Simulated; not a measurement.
**Run report: Hf2Au, band-structure calculation (part 2 of 3)**

The same run, continued: Hf2Au (slab, 6 atoms in the cell); DFT PBE, spin-orbit coupling, plane waves, PAW; cutoff 420 eV, 11×11×1 k-mesh, Gaussian smearing of 0.1 eV. The structure derives from an entry of the Crystallography Open Database. It belongs to a series of runs on one base structure; here: bands of the relaxed slab with spin-orbit coupling.

Geometry of the input (Å; fractional positions):
```
3.2519  0.0000  0.0000
0.0000  3.2519  0.0000
0.0000  0.0000  24.8159
Hf 0.5000  0.5000  0.3062
Hf 0.0000  0.0000  0.3854
Au 0.5000  0.5000  0.4619
Hf 0.0000  0.0000  0.5389
Hf 0.5000  0.5000  0.6226
Au 0.0000  0.0000  0.6910
```

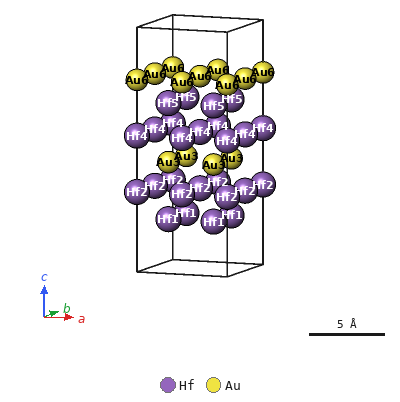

Figure 1. The structure as given in the input (spheres-only view of the 2 × 2 repeat of the cell, with the vacuum cut short, seen slightly off an axis; atoms are numbered from 1 in the order of the input).

## What the program printed, continued
```
SCF iter   1: F=—  HF=-89339.163737 eV  |F-HF|=—  |Δ(HF+E_count)|=         —  Δρ=6.41e-2  dr2=4.07e1  dr2_m=0.00e0 (ungated)  ethr=3.10e-3  |M|=0.00e0 ∫|m|=0.00e0 μB  |m|>n=0.0e0 m-floor=0.0e0 τ_xc=0.0e0  β_m=1.00  p=-0.000 e·Å  D=-1.97e-6 V/Å  ΔV_dip=0.00 eV  dr2_dipole=2.18e0  V_vac-E_F(+/−)=5.80/5.80 eV  ⟨swp⟩=7.5  Hψ=17096  notcnv=0  defer=117
efield: sawtooth ramp at fractional position 0.9786 (placed from the atoms, in the widest stretch of the axis that holds none; the zero of the levels goes with the place), width 0.0400; the density the first Hamiltonian is built on has a dipole p = -0.000 e·Å; the dipole correction subtracts the counter field D = -1.97e-6 V/Å, which shifts the + side's vacuum level by +0.00 eV against the − side's; the planar-averaged density in the ramp window peaks in size at 4.9e-6 e/Å³
preconditioner: auto → LDOS  [metal: Δε(μ)=0.010 eV  Ē_g=14.283 eV  σ=0.100 eV  W_gap=0.06  n_scr=70 (ndim 8)  ℏωp=24.0 eV  f_vac=0.488  D(μ)=5.94/eV (n_scr^D=34)  β→1.0]
spin=Noncollinear: LDOS preconditioning applied to the charge; magnetization (m_x, m_y, m_z) channels mix plain (no charge-response kernel on spin).
SCF iter   2: F=—  HF=-89335.572218 eV  |F-HF|=—  |Δ(HF+E_count)|=    3.59e0  Δρ=4.27e-2  dr2=1.51e1  dr2_m=0.00e0 (ungated)  ethr=3.10e-3  |M|=0.00e0 ∫|m|=0.00e0 μB  |m|>n=0.0e0 m-floor=0.0e0 τ_xc=0.0e0  β_m=0.84  p=-0.081 e·Å  D=-5.62e-2 V/Å  ΔV_dip=1.39 eV  dr2_dipole=7.19e0  V_vac-E_F(+/−)=4.96/3.56 eV  ⟨swp⟩=3.0  Hψ=8190  notcnv=0  defer=562
SCF iter   3: F=—  HF=-89334.457806 eV  |F-HF|=—  |Δ(HF+E_count)|=    1.11e0  Δρ=1.38e-2  dr2=6.82e0  dr2_m=0.00e0 (ungated)  ethr=3.10e-3  |M|=0.00e0 ∫|m|=0.00e0 μB  |m|>n=0.0e0 m-floor=0.0e0 τ_xc=0.0e0  β_m=0.72  p=0.024 e·Å  D=1.67e-2 V/Å  ΔV_dip=-0.41 eV  dr2_dipole=5.14e0  V_vac-E_F(+/−)=4.34/4.76 eV  ⟨swp⟩=2.4  Hψ=7316  notcnv=0  defer=620
SCF iter   4: F=—  HF=-89334.168187 eV  |F-HF|=—  |Δ(HF+E_count)|=   2.90e-1  Δρ=4.57e-3  dr2=1.47e-1  dr2_m=0.00e0 (ungated)  ethr=3.10e-3  |M|=0.00e0 ∫|m|=0.00e0 μB  |m|>n=0.0e0 m-floor=0.0e0 τ_xc=0.0e0  β_m=0.71  p=-0.021 e·Å  D=-1.41e-2 V/Å  ΔV_dip=0.35 eV  dr2_dipole=4.97e-2  V_vac-E_F(+/−)=4.61/4.25 eV  ⟨swp⟩=2.3  Hψ=4279  notcnv=0  defer=621
SCF iter   5: F=—  HF=-89334.158275 eV  |F-HF|=—  |Δ(HF+E_count)|=   9.91e-3  Δρ=1.70e-3  dr2=1.18e-2  dr2_m=0.00e0 (ungated)  ethr=1.03e-4  |M|=0.00e0 ∫|m|=0.00e0 μB  |m|>n=0.0e0 m-floor=0.0e0 τ_xc=0.0e0  β_m=0.63  p=-0.032 e·Å  D=-2.17e-2 V/Å  ΔV_dip=0.54 eV  dr2_dipole=2.08e-5  V_vac-E_F(+/−)=4.59/4.06 eV  ⟨swp⟩=2.4  Hψ=5525  notcnv=0  defer=610
SCF iter   6: F=—  HF=-89334.154458 eV  |F-HF|=—  |Δ(HF+E_count)|=   3.82e-3  Δρ=8.09e-4  dr2=5.16e-3  dr2_m=0.00e0 (ungated)  ethr=8.34e-6  |M|=0.00e0 ∫|m|=0.00e0 μB  |m|>n=0.0e0 m-floor=0.0e0 τ_xc=0.0e0  β_m=0.61  p=-0.035 e·Å  D=-2.38e-2 V/Å  ΔV_dip=0.59 eV  dr2_dipole=8.87e-4  V_vac-E_F(+/−)=4.58/3.99 eV  ⟨swp⟩=2.2  Hψ=5917  notcnv=0  defer=610
SCF iter   7: F=—  HF=-89334.155001 eV  |F-HF|=—  |Δ(HF+E_count)|=   5.43e-4  Δρ=3.86e-4  dr2=1.15e-3  dr2_m=0.00e0 (ungated)  ethr=3.63e-6  |M|=0.00e0 ∫|m|=0.00e0 μB  |m|>n=0.0e0 m-floor=0.0e0 τ_xc=0.0e0  β_m=0.67  p=-0.036 e·Å  D=-2.49e-2 V/Å  ΔV_dip=0.62 eV  dr2_dipole=1.37e-4  V_vac-E_F(+/−)=4.57/3.95 eV  ⟨swp⟩=2.0  Hψ=4900  notcnv=0  defer=610
SCF iter   8: F=—  HF=-89334.155282 eV  |F-HF|=—  |Δ(HF+E_count)|=   2.80e-4  Δρ=1.84e-4  dr2=4.79e-4  dr2_m=0.00e0 (ungated)  ethr=8.09e-7  |M|=0.00e0 ∫|m|=0.00e0 μB  |m|>n=0.0e0 m-floor=0.0e0 τ_xc=0.0e0  β_m=0.75  p=-0.039 e·Å  D=-2.68e-2 V/Å  ΔV_dip=0.66 eV  dr2_dipole=3.40e-4  V_vac-E_F(+/−)=4.56/3.90 eV  ⟨swp⟩=2.0  Hψ=3834  notcnv=0  defer=610
SCF iter   9: F=—  HF=-89334.155635 eV  |F-HF|=—  |Δ(HF+E_count)|=   3.53e-4  Δρ=1.54e-4  dr2=1.31e-3  dr2_m=0.00e0 (ungated)  ethr=3.37e-7  |M|=0.00e0 ∫|m|=0.00e0 μB  |m|>n=0.0e0 m-floor=0.0e0 τ_xc=0.0e0  β_m=0.70  p=-0.043 e·Å  D=-2.94e-2 V/Å  ΔV_dip=0.73 eV  dr2_dipole=8.21e-4  V_vac-E_F(+/−)=4.57/3.84 eV  ⟨swp⟩=3.1  Hψ=5311  notcnv=0  defer=610  recentre
SCF iter  10: F=—  HF=-89334.155629 eV  |F-HF|=—  |Δ(HF+E_count)|=   5.80e-6  Δρ=7.86e-5  dr2=6.19e-5  dr2_m=0.00e0 (ungated)  ethr=3.37e-7  |M|=0.00e0 ∫|m|=0.00e0 μB  |m|>n=0.0e0 m-floor=0.0e0 τ_xc=0.0e0  β_m=0.62  p=-0.042 e·Å  D=-2.87e-2 V/Å  ΔV_dip=0.71 eV  dr2_dipole=1.54e-5  V_vac-E_F(+/−)=4.57/3.85 eV  ⟨swp⟩=2.0  Hψ=5010  notcnv=0  defer=610
SCF iter  11: F=—  HF=-89334.155764 eV  |F-HF|=—  |Δ(HF+E_count)|=   1.35e-4  Δρ=2.56e-5  dr2=1.11e-5  dr2_m=0.00e0 (ungated)  ethr=4.36e-8  |M|=0.00e0 ∫|m|=0.00e0 μB  |m|>n=0.0e0 m-floor=0.0e0 τ_xc=0.0e0  β_m=0.66  p=-0.043 e·Å  D=-2.96e-2 V/Å  ΔV_dip=0.73 eV  dr2_dipole=8.62e-6  V_vac-E_F(+/−)=4.57/3.83 eV  ⟨swp⟩=2.7  Hψ=5926  notcnv=0  defer=610
SCF iter  12: F=—  HF=-89334.155770 eV  |F-HF|=—  |Δ(HF+E_count)|=   5.96e-6  Δρ=1.76e-5  dr2=1.58e-6  dr2_m=0.00e0 (ungated)  ethr=7.83e-9  |M|=0.00e0 ∫|m|=0.00e0 μB  |m|>n=0.0e0 m-floor=0.0e0 τ_xc=0.0e0  β_m=0.69  p=-0.043 e·Å  D=-3.00e-2 V/Å  ΔV_dip=0.74 eV  dr2_dipole=3.96e-7  V_vac-E_F(+/−)=4.57/3.82 eV  ⟨swp⟩=2.8  Hψ=5194  notcnv=0  defer=610
SCF iter  13: F=—  HF=-89334.155772 eV  |F-HF|=—  |Δ(HF+E_count)|=   1.86e-6  Δρ=1.17e-5  dr2=8.97e-7  dr2_m=0.00e0 (ungated)  ethr=1.12e-9  |M|=0.00e0 ∫|m|=0.00e0 μB  |m|>n=0.0e0 m-floor=0.0e0 τ_xc=0.0e0  β_m=0.65  p=-0.044 e·Å  D=-3.01e-2 V/Å  ΔV_dip=0.75 eV  dr2_dipole=2.73e-7  V_vac-E_F(+/−)=4.57/3.82 eV  ⟨swp⟩=2.6  Hψ=5406  notcnv=0  defer=610
SCF iter  14: F=—  HF=-89334.155773 eV  |F-HF|=—  |Δ(HF+E_count)|=   6.48e-7  Δρ=4.64e-6  dr2=2.99e-7  dr2_m=0.00e0 (ungated)  ethr=6.32e-10  |M|=0.00e0 ∫|m|=0.00e0 μB  |m|>n=0.0e0 m-floor=0.0e0 τ_xc=0.0e0  β_m=0.66  p=-0.044 e·Å  D=-3.01e-2 V/Å  ΔV_dip=0.75 eV  dr2_dipole=1.56e-7  V_vac-E_F(+/−)=4.57/3.82 eV  ⟨swp⟩=2.4  Hψ=4745  notcnv=0  defer=610
SCF iter  15: F=-89334.155773 eV  HF=-89334.155773 eV  |F-HF|=3.79e-8  |Δ(HF+E_count)|=   1.51e-7  Δρ=2.58e-6  dr2=1.92e-8  dr2_m=0.00e0 (ungated)  ethr=7.04e-11  |M|=0.00e0 ∫|m|=0.00e0 μB  |m|>n=0.0e0 m-floor=0.0e0 τ_xc=0.0e0  p=-0.044 e·Å  D=-3.01e-2 V/Å  ΔV_dip=0.75 eV  dr2_dipole=2.10e-9  V_vac-E_F(+/−)=4.57/3.82 eV  ⟨swp⟩=21.6  Hψ=38084  notcnv=0
SCF 1 converged in 15 iterations: F = -89334.155773 eV  dr2 = 1.92e-8
  greatest PAW one-centre occupation: 1.000 electrons in one spin orbital (limit 2), on the Au atom at site 2 (counted from 0), in its partial waves of l = 0
NSCF: frozen V_eff on 37 k-points
efield: sawtooth ramp at fractional position 0.9786 (kept from the solve that this one continues, or follows in the run), width 0.0400; the density the first Hamiltonian is built on has a dipole p = -0.044 e·Å; the dipole correction subtracts the counter field D = -3.01e-2 V/Å, which shifts the + side's vacuum level by +0.75 eV against the − side's; the planar-averaged density in the ramp window peaks in size at 5.0e-6 e/Å³
WARN: The output density's exchange-correlation potential varies sharply where the density is thin. Do not read a vacuum level from v_tot or v_xc, or from such a field of the output density. On a cell that repeats whose density bears no net charge and no dipole along the vacuum's axis use v_es (v_loc + v_h of the components); under efield.dipole_correction with no amplitude use v_es + v_field, which holds any external_charges[].barrier, or the levels of the report's work_function block, which leave it out; under a non-zero efield.amplitude the vacuum is tilted and has no level; on a cell that repeats and bears such a dipole with no correction it is tilted too, and efield.dipole_correction with no amplitude gives each side of its ramp a level where efield: is served; in a cell that repeats whose density bears a net charge (total_charge, or a fill off its count) it is curved and has none; of a slab under crystal.periodic whose density bears no net charge use v_es, which has a level on each side, short of where the two are joined; of another it falls or rises all the way out and has none; of a slab beside external_charges read slab_vacuum_level instead, which it has where they leave it neutral. The grid or the basis barely resolves most such structure, and the values can differ between equally converged runs; as a rule a tighter scf.convergence.dr2_threshold does not remove it. Where the density itself ripples (under the LDA too) a higher basis.ecutwfc lessens it. The files hold the spikes' plane waves up to the density's cutoff. Files: v_tot_of_output_density and the like, and their columns of v_z.tsv (output.write_potential); v_xc_of_output_density and the like, and their columns of v_comp_z.tsv (output.write_potential_components). Measured: with its Gaussian average of σ = 0.25 Å subtracted twice, the exchange-correlation potential is over 0.1 eV at 104 of the grid points where the equally averaged density (valence and model cores) is under 1e-3 e/Å³, and 0.199 eV at the most among them, at an averaged density of 6.3e-8 e/Å³. The input density's (outcome.potential() and, of a run that writes arrays, v_tot and v_xc) is over 0.1 eV, so measured, at 48 points of its own thin density, 0.124 eV at the most. See output.write_potential in the manual, Limitations
SCF converged after 15 iterations
Magnetization: |M| = 0.0000 μB,  M = (+0.0000, +0.0000, +0.0000) μB
Absolute magnetization: 0.0000 μB (∫|m|)
  site 0: m = (+0.0000, +0.0000, +0.0000) μB, |m| = 0.0000 μB  (R = 1.25 Å)
  site 1: m = (+0.0000, +0.0000, +0.0000) μB, |m| = 0.0000 μB  (R = 1.23 Å)
  site 2: m = (+0.0000, +0.0000, +0.0000) μB, |m| = 0.0000 μB  (R = 1.23 Å)
  site 3: m = (+0.0000, +0.0000, +0.0000) μB, |m| = 0.0000 μB  (R = 1.23 Å)
  site 4: m = (+0.0000, +0.0000, +0.0000) μB, |m| = 0.0000 μB  (R = 1.18 Å)
  site 5: m = (+0.0000, +0.0000, +0.0000) μB, |m| = 0.0000 μB  (R = 1.18 Å)
Free energy (F): -89334.155773 eV
Harris-Foulkes:  -89334.155773 eV  (|F-HF|=3.79e-8)
Internal energy: -89334.121593 eV  (E = F + TS)
E sigma→0 (E₀):  -89334.138683 eV
Entropy (-TS):   -0.034180 eV (-5.697 meV/atom)
Fermi energy:    7.371797 eV
Dipole field:    D = -0.030095 V/Å  (p = -0.043646 e·Å, saw-weighted, corrected)
Work function:   Φ+ = 4.5649 eV   Φ− = 3.8180 eV
Levels:          The Fermi level and band energies are counted from a zero that moves with the ramp; work functions are not
--- Per-component energies (eV) ---
  E_band       = -2126.552617
  E_kinetic    = 2900.086059
  E_local      = -232931.999678  (includes V_loc(G=0)·N_el)
  E_nonlocal   = -4866.892260
  E_hartree    = 114701.254660
  E_xc         = -1654.397765
  E_vxc        = -1613.796691  (∫ρ·V_xc dr)
  E_paw        = -47250.641075  (= ΣΔE_a)
  E_vpaw       = 4984.062487  (= ΣTr[D̂ρ^β])
  E_aug_tail   = 0.002610  (compensation charges beyond the density's cutoff)
  E_efield     = 0.000657  (sawtooth field / dipole correction)
  E_vefield    = -0.534753  (∫n·V_field dr)
  E_ewald      = 79768.465200
  E_smearing   = -0.034180  (= −TS)
  E_closure    = 0.000000  (closes the sum)
  Σ components = -89334.155773   (vs F -89334.155773, Δ=0.00e0)
--- Forces (eV/Å), atoms counted from 1 ---
  atom   1  Hf    -0.00000000     0.00000000     0.00119678
  atom   2  Hf     0.00000000     0.00000000     0.09541606
  atom   3  Au     0.00000000     0.00000000    -0.00779971
  atom   4  Hf    -0.00000000     0.00000000    -0.07905182
  atom   5  Hf     0.00000000     0.00000000     0.11980785
  atom   6  Au    -0.00000000     0.00000000    -0.12960557
  max |Σ_I F_I| component: 3.64e-5 eV/Å
--- Band table (eV; the first three rows and the last of 21) ---
  k-point 0: bands = ["-98.7152", "-98.7152", "-98.3103", "-98.3103", "-62.4431", "-62.4431", "-62.0491", "-62.0491", "-54.6941", "-54.6941", "-54.6286", "-54.6286", "-54.5739", "-54.5739", "-54.4376", "-54.4376", "-45.8897", "-45.8897", "-45.8742", "-45.8742", "-45.5164", "-45.5164", "-45.4959", "-45.4959", "-28.9996", "-28.9996", "-28.9606", "-28.9606", "-28.7963", "-28.7963", "-28.6845", "-28.6845", "-21.4233", "-21.4233", "-21.3706", "-21.3706", "-21.1473", "-21.1473", "-21.1397", "-21.1397",
      "-20.9783", "-20.9783", "-20.9062", "-20.9062", "-20.8912", "-20.8912", "-20.7778", "-20.7778", "-5.6385", "-5.6385", "-5.6187", "-5.6187", "-5.5837", "-5.5837", "-5.5250", "-5.5250", "-5.5211", "-5.5211", "-5.5194", "-5.5194", "-5.5175", "-5.5175", "-5.5042", "-5.5042", "-5.5014", "-5.5014", "-5.3614", "-5.3614", "-5.3565", "-5.3565", "-5.3514", "-5.3514", "-3.9014", "-3.9014", "-3.8806", "-3.8806", "-3.8670", "-3.8670", "-3.8350", "-3.8350",
      "-3.7961", "-3.7961", "-3.7841", "-3.7841", "-3.7822", "-3.7822", "-3.7796", "-3.7796", "-3.7724", "-3.7724", "-3.7646", "-3.7646", "-3.7566", "-3.7566", "-3.7529", "-3.7529", "-3.6216", "-3.6216", "-3.6213", "-3.6213", "-3.6092", "-3.6092", "-3.6058", "-3.6058", "-0.7792", "-0.7792", "0.1451", "0.1451", "1.1435", "1.1435", "1.2565", "1.2565", "1.4753", "1.4753", "1.5919", "1.5919", "1.9706", "1.9706", "2.7189", "2.7189",
      "2.9741", "2.9741", "3.1496", "3.1496", "3.3708", "3.3708", "3.5790", "3.5790", "3.6506", "3.6506", "4.0403", "4.0403", "5.5022", "5.5022", "5.6103", "5.6103", "5.9564", "5.9564", "6.5535", "6.5535", "7.4293", "7.4293", "7.9775", "7.9775", "8.2915", "8.2915", "8.7117", "8.7117", "9.0602", "9.0602", "9.1079", "9.1079", "9.4443", "9.4443", "9.8377", "9.8377", "10.1268", "10.1268", "10.8471", "10.8471",
      "10.9905", "10.9905", "11.0575", "11.0575", "11.1929", "11.1929", "11.2402", "11.2402", "11.2549", "11.2549", "11.3256", "11.3256", "11.9107", "11.9107", "12.1925", "12.1925", "12.2813", "12.2813"]
  k-point 1: bands = ["-98.7151", "-98.7151", "-98.3102", "-98.3102", "-62.4433", "-62.4433", "-62.0494", "-62.0493", "-54.6926", "-54.6926", "-54.6265", "-54.6264", "-54.5738", "-54.5737", "-54.4369", "-54.4368", "-45.8911", "-45.8911", "-45.8744", "-45.8744", "-45.5178", "-45.5178", "-45.4962", "-45.4961", "-29.0014", "-29.0008", "-28.9615", "-28.9614", "-28.8042", "-28.8037", "-28.6917", "-28.6916", "-21.4227", "-21.4213", "-21.3694", "-21.3694", "-21.1673", "-21.1661", "-21.1580", "-21.1579",
      "-20.9820", "-20.9806", "-20.9226", "-20.9209", "-20.8942", "-20.8934", "-20.7943", "-20.7942", "-5.6387", "-5.6386", "-5.6187", "-5.6185", "-5.5840", "-5.5838", "-5.5252", "-5.5250", "-5.5213", "-5.5212", "-5.5194", "-5.5194", "-5.5180", "-5.5173", "-5.5041", "-5.5041", "-5.5016", "-5.5015", "-5.3615", "-5.3614", "-5.3567", "-5.3563", "-5.3515", "-5.3515", "-3.9013", "-3.9011", "-3.8812", "-3.8810", "-3.8668", "-3.8667", "-3.8354", "-3.8351",
      "-3.7962", "-3.7950", "-3.7847", "-3.7835", "-3.7824", "-3.7822", "-3.7813", "-3.7789", "-3.7730", "-3.7708", "-3.7659", "-3.7636", "-3.7573", "-3.7567", "-3.7543", "-3.7527", "-3.6223", "-3.6221", "-3.6202", "-3.6200", "-3.6096", "-3.6096", "-3.6065", "-3.6065", "-0.6224", "-0.6210", "0.2633", "0.3017", "1.1778", "1.1860", "1.2619", "1.3447", "1.4866", "1.5269", "1.6455", "1.6840", "2.0061", "2.0941", "2.6656", "2.8007",
      "2.9581", "2.9623", "3.0629", "3.2463", "3.2851", "3.3963", "3.5594", "3.5692", "3.7491", "3.7806", "3.9802", "3.9896", "5.5278", "5.6463", "5.7111", "5.7130", "6.0141", "6.0189", "6.5751", "6.5795", "7.4128", "7.4396", "8.0604", "8.0863", "8.3209", "8.3457", "8.7097", "8.7382", "8.9516", "8.9750", "9.0825", "9.0865", "9.2625", "9.3319", "9.6339", "9.6383", "9.9181", "10.1227", "10.4978", "10.5162",
      "10.7080", "10.7383", "10.8025", "10.8109", "11.0367", "11.0917", "11.2349", "11.2484", "11.6019", "11.6458", "11.7856", "11.7875", "11.9896", "12.1638", "12.2942", "12.3484", "12.4033", "12.5011"]
```

Time and hardware: the PBE single point with spin-orbit coupling behind this (6 atoms in its input) took 17 min of wall time on 2 threads of Arm Neoverse V1, with a peak memory of 3.1 GiB. Command: `dft run input.yaml --threads 2 --pin off --max-ram 5632MiB --backend cpu --events-out ev --progress --plain --runs-dir out`. The host was shared, and the program was a development build.
